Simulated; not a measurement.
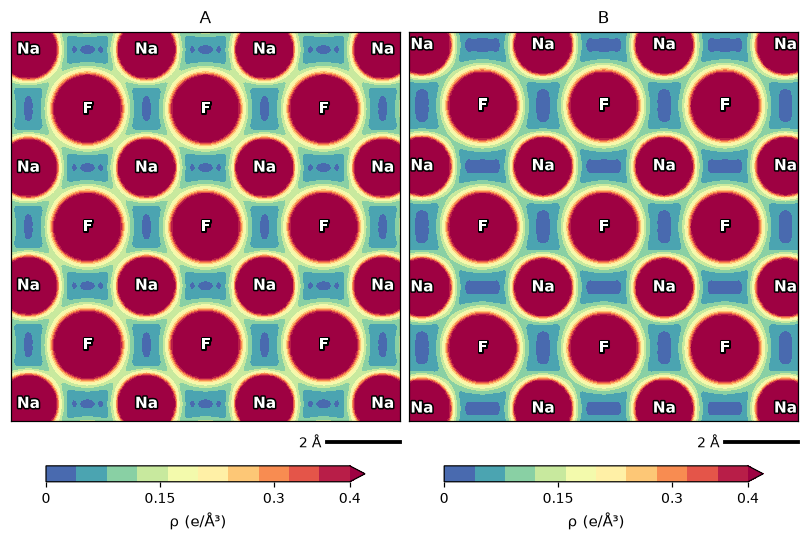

NaF. The valence charge density (pseudo) of two cells that differ in size and shape, on the (011) plane of each (indices in the axes of the calculation cell), at one length scale and on one colour scale: B has 13.1 Å³ an atom and A 12.2.

The calculation used DFT, r2SCAN, plane waves, PAW.

What changes from the larger cell to the smaller?

From the larger cell to the smaller, the shortest Na–F contact goes from 2.36 to 2.30 Å, and the density at its midpoint from 0.13 to 0.15 e/Å³; the pressure goes from −3.5 to −0.5 GPa; the Kohn–Sham gap goes from 6.9 eV to 7.2 eV.

Timing: of two timed runs behind this (r2SCAN single point), the shorter needed 1.9 s of wall time and the longer 2.7 s, on 4 threads of Arm Neoverse N1. Shared hosts; development build.
